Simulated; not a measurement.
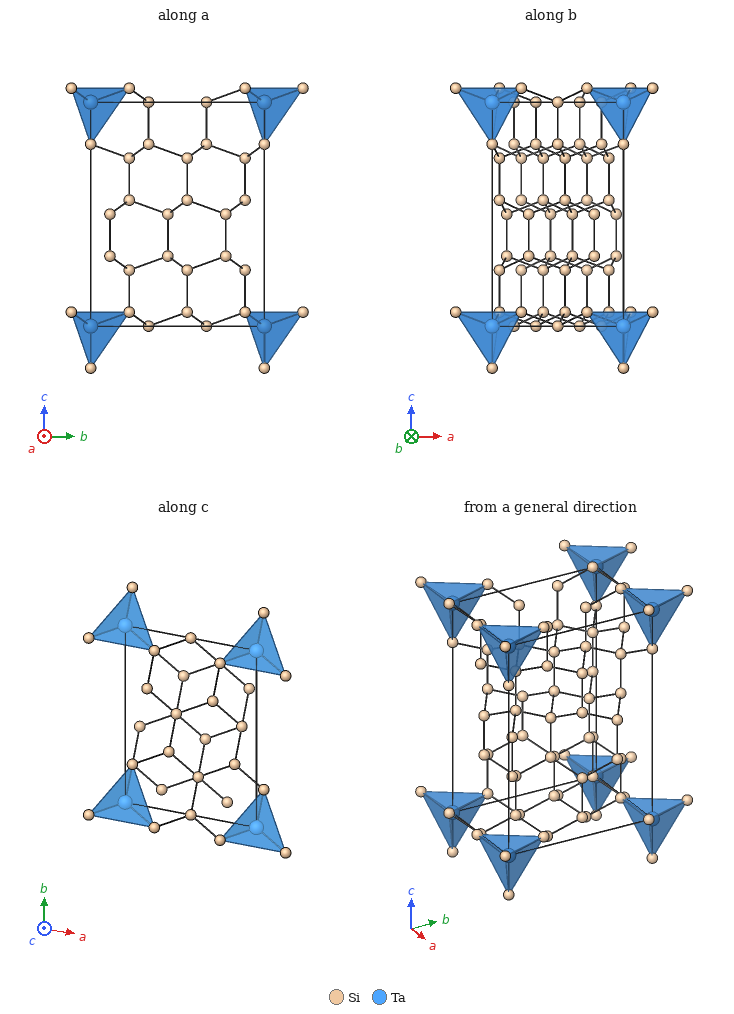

Drawn in the polyhedral manner and seen along the a axis, along the b axis, along the c axis and from a general direction. The frame is the cell (the run's own, in a reduced setting); atoms at its boundary are shown with their periodic copies. Some atoms of the next cells are drawn as well.

The lattice constants are a = 7.59 Å, b = 10.04 Å, c = 12.71 Å, α = 90.00°, β = 90.00°, γ = 100.89°.

Bonding distances used: Si–Si up to 2.58 Å, Si–Ta up to 3.65 Å (cut-off distances).

The composition is TaSi₄₇.

> Describe the environment of the Ta atoms.

Four Si in a tetrahedral arrangement at about 2.3 to 2.4 Å.

> Does the bonding give isolated units, chains, sheets or a framework?

The bonds build a three-dimensional framework.

> What are the polyhedra, and do they share corners, edges or faces?

The polyhedra are TaSi4 tetrahedra; they share no atoms with one another.

Origin of the cell: a structure as deposited in the Crystallography Open Database, repeated into a supercell with a point defect put in. Earlier steps of the study may have refined or changed the cell and positions. It was run through an electronic-structure code as a DFT input.

At this level of theory the cell isn't at rest (compressed, at 5 GPa and force components up to 2.3 eV/Å), so its distances can differ from those at equilibrium, the more so the softer the solid.

Timing: the run behind this (48 atoms in its input) took 3.3 min of wall time on one thread of Arm Neoverse V1, with a peak memory of 1.6 GiB. The command was `dft run input.yaml --threads 1 --pin off --max-ram 3072MiB --backend cpu --events-out ev --progress --plain --runs-dir out`. The host was shared with other jobs. The program was a development build.
